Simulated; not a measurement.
EuGa₁₇N₁₈ (charge −1): geometry relaxation (part 4 of 4)

Continued. System: EuGa₁₇N₁₈ (defect cell, 36 atoms in the cell, total charge −1). Method: DFT PBE+U, scalar-relativistic, plane waves, PAW, Ueff = 6 eV on Eu f, spin-polarised; cutoff 420 eV, 2×2×2 k-mesh, Gaussian smearing of 0.02 eV, collinear spins. The structure derives from a Materials Project entry. It belongs to a series of runs on one base structure; here: Eu_Ga, charge -1, atoms relaxed at the host's cell.

### File populations.tsv, continued
```
28	N	0_2S	-	0.710230	0.710292
28	N	1_2P	-	2.161592	2.162971
29	N	0_2S	-	0.688337	0.691928
29	N	1_2P	-	2.159527	2.183442
30	N	0_2S	-	0.688337	0.691928
30	N	1_2P	-	2.159527	2.183442
31	N	0_2S	-	0.712762	0.711268
31	N	1_2P	-	2.163822	2.162114
32	N	0_2S	-	0.710230	0.710292
32	N	1_2P	-	2.161592	2.162971
33	N	0_2S	-	0.712762	0.711268
33	N	1_2P	-	2.163822	2.162114
34	N	0_2S	-	0.710230	0.710292
34	N	1_2P	-	2.161592	2.162971
35	N	0_2S	-	0.712762	0.711268
35	N	1_2P	-	2.163822	2.162114
```

### Trajectory as extended XYZ (Å, eV, eV/Å), 4 frames, from step=1 to step=4
```
36
Lattice="4.8275 2.7872 5.2431 -4.8275 2.7872 5.2431 0.0000 -5.5744 5.2431" Properties=species:S:1:pos:R:3:forces:R:3 step=1 energy=-79992.55875
Eu    0.0000   -1.8581    7.8578    0.0000   0.0000   0.1509
Ga   -1.6416    0.9482    7.8551    0.1479  -0.5834  -0.1252
Ga    3.2512   -1.8397    7.8551   -0.5792   0.1636  -0.1252
Ga    1.6096    0.8914    2.6120   -0.4313   0.4198  -0.1252
Ga    1.6416    0.9482    7.8551   -0.1479  -0.5834  -0.1252
Ga   -3.2512   -1.8397    7.8551    0.5792   0.1636  -0.1252
Ga    0.0000    3.7162    7.8519    0.0000   0.0000  -0.3342
Ga    0.0000   -1.8581    2.6161    0.0000   0.0000   0.1140
Ga   -1.6096    0.8914    2.6120    0.4313   0.4198  -0.1252
Ga   -1.6299   -0.9171   10.5470    0.3862  -0.2230  -0.2334
Ga    1.6514   -0.9047    5.1911   -0.0511  -0.0295   0.5511
Ga    1.6299   -0.9171   10.5470   -0.3862  -0.2230  -0.2334
Ga    0.0000    1.8342    5.3039    0.0000   0.4460  -0.2334
Ga    0.0000    1.8579   10.4766    0.0000  -0.1390   0.0363
Ga    0.0000   -3.7650    5.1911    0.0000   0.0590   0.5511
Ga    3.2182    1.8582    5.2334   -0.1204   0.0695   0.0363
Ga   -1.6514   -0.9047    5.1911    0.0511  -0.0295   0.5511
Ga   -3.2182    1.8582    5.2334    0.1204   0.0695   0.0363
N     0.0000   -1.8581   10.0956    0.0000   0.0000   1.4572
N    -1.5944    0.9112    9.8182   -0.0096   0.1269  -0.0048
N     3.1955   -1.8620    9.8182    0.1147  -0.0551  -0.0048
N     1.6011    0.9507    4.5750    0.1051  -0.0717  -0.0048
N     1.5944    0.9112    9.8182    0.0096   0.1269  -0.0048
N    -3.1955   -1.8620    9.8182   -0.1147  -0.0551  -0.0048
N     0.0000    3.7162    9.8343    0.0000   0.0000   0.0254
N     0.0000   -1.8581    4.6241    0.0000   0.0000  -0.4731
N    -1.6011    0.9507    4.5750   -0.1051  -0.0717  -0.0048
N    -1.8035   -0.8169    7.1103   -1.2075   0.6971  -0.5181
N    -3.2222    1.8559    7.2105    0.0163   0.0094  -0.0314
N     1.8035   -0.8169    7.1103    1.2075   0.6971  -0.5181
N     0.0000   -3.9406    7.1103    0.0000  -1.3943  -0.5181
N     0.0000    1.8340    7.2591    0.0000   0.1289   0.1421
N     0.0000    1.8625   12.4536    0.0000  -0.0189  -0.0314
N    -1.6300   -0.9170   12.5022    0.1116  -0.0644   0.1421
N     3.2222    1.8559    7.2105   -0.0163   0.0094  -0.0314
N     1.6300   -0.9170   12.5022   -0.1116  -0.0644   0.1421
36
Lattice="4.8275 2.7872 5.2431 -4.8275 2.7872 5.2431 0.0000 -5.5744 5.2431" Properties=species:S:1:pos:R:3:forces:R:3 step=2 energy=-79992.82466
Eu    0.0000   -1.8581    7.8779    0.0000   0.0000   0.0120
Ga   -1.6399    0.9420    7.8550    0.0530  -0.2720  -0.0839
Ga    3.2450   -1.8380    7.8550   -0.2621   0.0900  -0.0839
Ga    1.6050    0.8959    2.6118   -0.2090   0.1819  -0.0839
Ga    1.6399    0.9420    7.8550   -0.0530  -0.2720  -0.0839
Ga   -3.2450   -1.8380    7.8550    0.2621   0.0900  -0.0839
Ga    0.0000    3.7162    7.8441    0.0000   0.0000  -0.2354
Ga    0.0000   -1.8581    2.5977    0.0000   0.0000   0.0215
Ga   -1.6050    0.8959    2.6118    0.2090   0.1819  -0.0839
Ga   -1.6327   -0.9155   10.5550    0.2137  -0.1234  -0.1187
Ga    1.6481   -0.9066    5.1863   -0.0189  -0.0109   0.3208
Ga    1.6327   -0.9155   10.5550   -0.2137  -0.1234  -0.1187
Ga    0.0000    1.8309    5.3119    0.0000   0.2468  -0.1187
Ga    0.0000    1.8538   10.4764    0.0000  -0.0284   0.0642
Ga    0.0000   -3.7612    5.1863    0.0000   0.0218   0.3208
Ga    3.2146    1.8603    5.2333   -0.0246   0.0142   0.0642
Ga   -1.6481   -0.9066    5.1863    0.0189  -0.0109   0.3208
Ga   -3.2146    1.8603    5.2333    0.0246   0.0142   0.0642
N     0.0000   -1.8581   10.1935    0.0000   0.0000   0.1870
N    -1.5957    0.9122    9.8177    0.0244  -0.0257  -0.0509
N     3.1970   -1.8613    9.8177   -0.0345  -0.0083  -0.0509
N     1.6013    0.9491    4.5746   -0.0100   0.0340  -0.0509
N     1.5957    0.9122    9.8177   -0.0244  -0.0257  -0.0509
N    -3.1970   -1.8613    9.8177    0.0345  -0.0083  -0.0509
N     0.0000    3.7162    9.8326    0.0000   0.0000   0.0418
N     0.0000   -1.8581    4.5952    0.0000   0.0000  -0.0768
N    -1.6013    0.9491    4.5746    0.0100   0.0340  -0.0509
N    -1.8597   -0.7844    7.0805   -0.0896   0.0517  -0.1080
N    -3.2160    1.8595    7.2095    0.0149   0.0086  -0.0043
N     1.8597   -0.7844    7.0805    0.0896   0.0517  -0.1080
N     0.0000   -4.0055    7.0805    0.0000  -0.1034  -0.1080
N     0.0000    1.8330    7.2676    0.0000  -0.0524   0.1322
N     0.0000    1.8555   12.4526    0.0000  -0.0172  -0.0043
N    -1.6309   -0.9165   12.5107   -0.0453   0.0262   0.1322
N     3.2160    1.8595    7.2095   -0.0149   0.0086  -0.0043
N     1.6309   -0.9165   12.5107    0.0453   0.0262   0.1322
36
Lattice="4.8275 2.7872 5.2431 -4.8275 2.7872 5.2431 0.0000 -5.5744 5.2431" Properties=species:S:1:pos:R:3:forces:R:3 step=3 energy=-79992.84998
Eu    0.0000   -1.8581    7.8876    0.0000   0.0000  -0.0085
Ga   -1.6371    0.9279    7.8518   -0.0055   0.0403   0.0070
Ga    3.2313   -1.8333    7.8518    0.0377  -0.0154   0.0070
Ga    1.5942    0.9055    2.6087    0.0322  -0.0249   0.0070
Ga    1.6371    0.9279    7.8518    0.0055   0.0403   0.0070
Ga   -3.2313   -1.8333    7.8518   -0.0377  -0.0154   0.0070
Ga    0.0000    3.7162    7.8304    0.0000   0.0000  -0.0218
Ga    0.0000   -1.8581    2.5956    0.0000   0.0000   0.0111
Ga   -1.5942    0.9055    2.6087   -0.0322  -0.0249   0.0070
Ga   -1.6255   -0.9197   10.5544   -0.0122   0.0070  -0.0101
Ga    1.6466   -0.9075    5.1925   -0.0090  -0.0052   0.0080
Ga    1.6255   -0.9197   10.5544    0.0122   0.0070  -0.0101
Ga    0.0000    1.8393    5.3113    0.0000  -0.0140  -0.0101
Ga    0.0000    1.8509   10.4794    0.0000   0.0396  -0.0072
Ga    0.0000   -3.7594    5.1925    0.0000   0.0104   0.0080
Ga    3.2121    1.8617    5.2363    0.0343  -0.0198  -0.0072
Ga   -1.6466   -0.9075    5.1925    0.0090  -0.0052   0.0080
Ga   -3.2121    1.8617    5.2363   -0.0343  -0.0198  -0.0072
N     0.0000   -1.8581   10.2111    0.0000   0.0000   0.0409
N    -1.5951    0.9078    9.8155    0.0040  -0.0239  -0.0128
N     3.1929   -1.8597    9.8155   -0.0227   0.0085  -0.0128
N     1.5978    0.9519    4.5724   -0.0187   0.0154  -0.0128
N     1.5951    0.9078    9.8155   -0.0040  -0.0239  -0.0128
N    -3.1929   -1.8597    9.8155    0.0227   0.0085  -0.0128
N     0.0000    3.7162    9.8297    0.0000   0.0000   0.0536
N     0.0000   -1.8581    4.5919    0.0000   0.0000   0.0134
N    -1.5978    0.9519    4.5724    0.0187   0.0154  -0.0128
N    -1.8590   -0.7848    7.0733    0.0210  -0.0121  -0.0177
N    -3.2123    1.8616    7.2128   -0.0036  -0.0021  -0.0128
N     1.8590   -0.7848    7.0733   -0.0210  -0.0121  -0.0177
N     0.0000   -4.0047    7.0733    0.0000   0.0242  -0.0177
N     0.0000    1.8252    7.2721    0.0000  -0.0111   0.0218
N     0.0000    1.8511   12.4559    0.0000   0.0042  -0.0128
N    -1.6377   -0.9126   12.5152   -0.0096   0.0055   0.0218
N     3.2123    1.8616    7.2128    0.0036  -0.0021  -0.0128
N     1.6377   -0.9126   12.5152    0.0096   0.0055   0.0218
36
Lattice="4.8275 2.7872 5.2431 -4.8275 2.7872 5.2431 0.0000 -5.5744 5.2431" Properties=species:S:1:pos:R:3:forces:R:3 step=4 energy=-79992.85075
Eu    0.0000   -1.8581    7.8907    0.0000   0.0000   0.0026
Ga   -1.6380    0.9288    7.8513   -0.0007   0.0133   0.0041
Ga    3.2326   -1.8330    7.8513    0.0119  -0.0061   0.0041
Ga    1.5946    0.9042    2.6082    0.0112  -0.0073   0.0041
Ga    1.6380    0.9288    7.8513    0.0007   0.0133   0.0041
Ga   -3.2326   -1.8330    7.8513   -0.0119  -0.0061   0.0041
Ga    0.0000    3.7162    7.8301    0.0000   0.0000  -0.0290
Ga    0.0000   -1.8581    2.5963    0.0000   0.0000   0.0065
Ga   -1.5946    0.9042    2.6082   -0.0112  -0.0073   0.0041
Ga   -1.6260   -0.9193   10.5553   -0.0062   0.0036  -0.0090
Ga    1.6463   -0.9076    5.1927   -0.0030  -0.0017   0.0078
Ga    1.6260   -0.9193   10.5553    0.0062   0.0036  -0.0090
Ga    0.0000    1.8386    5.3122    0.0000  -0.0072  -0.0090
Ga    0.0000    1.8520   10.4779    0.0000   0.0118  -0.0050
Ga    0.0000   -3.7591    5.1927    0.0000   0.0034   0.0078
Ga    3.2131    1.8612    5.2348    0.0102  -0.0059  -0.0050
Ga   -1.6463   -0.9076    5.1927    0.0030  -0.0017   0.0078
Ga   -3.2131    1.8612    5.2348   -0.0102  -0.0059  -0.0050
N     0.0000   -1.8581   10.2167    0.0000   0.0000   0.0137
N    -1.5951    0.9071    9.8146    0.0008  -0.0076  -0.0026
N     3.1923   -1.8593    9.8146   -0.0070   0.0031  -0.0026
N     1.5972    0.9522    4.5715   -0.0062   0.0045  -0.0026
N     1.5951    0.9071    9.8146   -0.0008  -0.0076  -0.0026
N    -3.1923   -1.8593    9.8146    0.0070   0.0031  -0.0026
N     0.0000    3.7162    9.8307    0.0000   0.0000   0.0200
N     0.0000   -1.8581    4.5927    0.0000   0.0000  -0.0055
N    -1.5972    0.9522    4.5715    0.0062   0.0045  -0.0026
N    -1.8582   -0.7853    7.0732    0.0132  -0.0076  -0.0090
N    -3.2131    1.8611    7.2110    0.0022   0.0013  -0.0015
N     1.8582   -0.7853    7.0732   -0.0132  -0.0076  -0.0090
N     0.0000   -4.0038    7.0732    0.0000   0.0153  -0.0090
N     0.0000    1.8247    7.2735    0.0000  -0.0050   0.0109
N     0.0000    1.8521   12.4541    0.0000  -0.0026  -0.0015
N    -1.6381   -0.9124   12.5167   -0.0043   0.0025   0.0109
N     3.2131    1.8611    7.2110   -0.0022   0.0013  -0.0015
N     1.6381   -0.9124   12.5167    0.0043   0.0025   0.0109
```

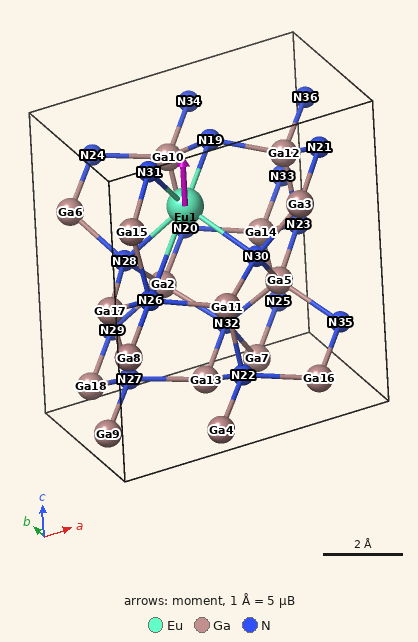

Figure 1. Magnetic moments of the sites as pink arrows (ball-and-stick view of the cell of the calculation, seen slightly off an axis; atoms are numbered from 1 in the order of the input); small moments hardly show. The run is collinear, so the axis drawn is arbitrary. Site moments: Eu1 (6.54 μB). They are counted near the atoms and needn't add up to the moment of the cell.

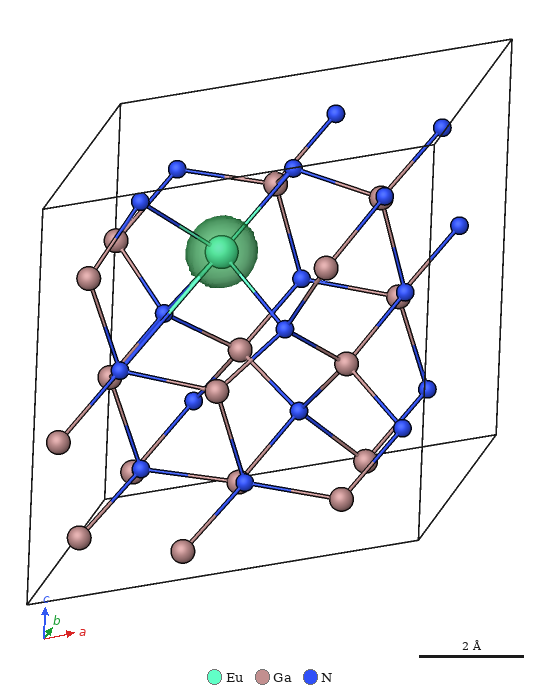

Figure 2. Isosurface of the spin density at +1 e/Å³ (green), seen slightly off an axis. Sticks mark near contacts. The outline is the calculation cell. The spin density sits on Eu: +6.5 μB in one cell of 36 atoms: a single local moment. The cell of the calculation (36 atoms) carries 7.0 μB net. Core electrons are frozen (PAW), so the fields are smoothed inside the atomic spheres.

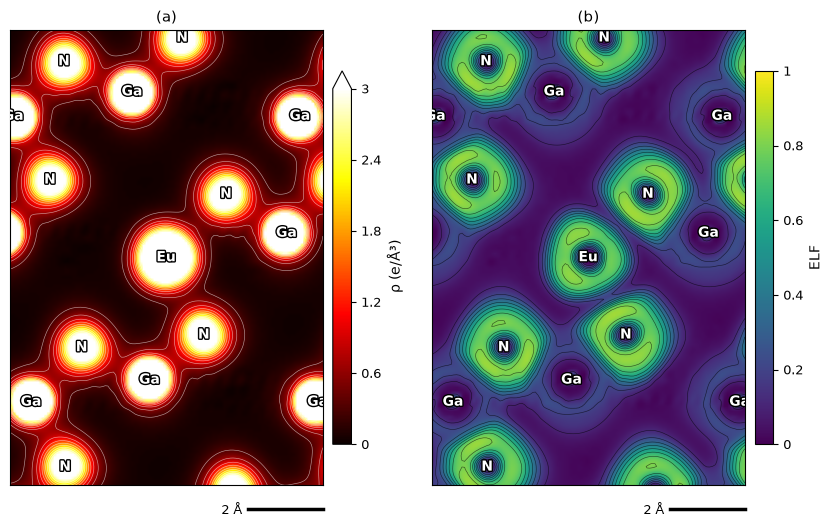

Figure 3. (a) valence charge density (pseudo); (b) ELF on the (101̄) plane of the calculation cell. Ga–N (1.91 Å): ρ is about 0.79 e/Å³ halfway; the ELF is about 0.45 at the midpoint. Eu–N (2.33 Å): ρ at the midpoint is about 0.54 e/Å³; the ELF peaks at about 0.85 in the valence shell of N, 0.6 Å from its nucleus, and drops to about 0.20 between the two atoms. Ga–N (1.97 Å): ρ at the midpoint is about 0.72 e/Å³; the ELF is about 0.45 at the midpoint. Ga–N (2.00 Å): the density is about 0.68 e/Å³ at the midpoint; the ELF is about 0.50 at the midpoint. Away from the nuclei the density in this plane falls to 0.008 e/Å³ at its lowest. The strong features right at Eu lie inside the PAW spheres (semicore, d or f shells) and say nothing about bonding.

Run time: the PBE+U relaxation behind this (36 atoms in its input) took 75 s of wall time on 8 threads of Arm Neoverse V1, with a peak memory of 2 GiB. Command: `dft run input.yaml --threads 8 --pin off --max-ram 16384MiB --backend cpu --events-out ev --progress --plain --runs-dir out`. The machine was shared with other jobs. The program was a development build.
